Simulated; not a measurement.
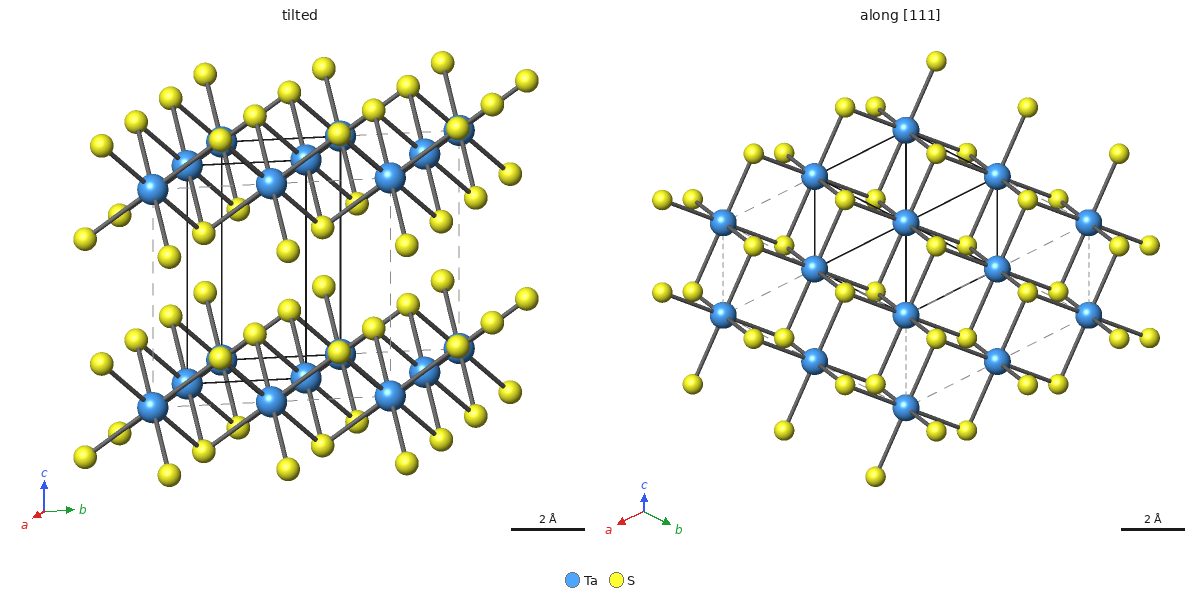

Shown here is a ball-and-stick view of the crystal, taken slightly off an axis and along [111]. Solid lines give the conventional unit cell, repeated here 2×2×1 times. A few atoms beyond the faces are included. Cell: a = 3.383 Å, b = 3.383 Å, c = 6.168 Å, α = 90.00°, β = 90.00°, γ = 120.00°.

What is this?

- It has the composition TaS₂.
- It belongs to space group P-3m1 (No. 164) and has a primitive hexagonal lattice.
- Type of structure: cadmium iodide (CdI₂, 1T) type.
- The cell comprises 1 formula unit: 1 Ta, 2 S.
- The coordination shell of Ta holds six S in an octahedral arrangement at about 2.5 Å. Each S has three Ta in a trigonal pyramidal arrangement at about 2.5 Å. Some metal-metal contacts may not be counted.
- The contacts within bonding distance build TaS2 layers parallel to (001).

Starting structure: a structure listed in the Materials Project. Earlier steps of the study may have refined or changed the cell and positions. It was run through an electronic-structure code as a DFT input.

Timing: the PBE single point behind this (3 atoms in its input) took 3.8 s of wall time on one thread (processor not recorded). Command: `dft run input.yaml --threads 1 --pin off --max-ram 1331MiB --backend cpu --events-out ev --progress --plain --runs-dir out`. The program was a development build.
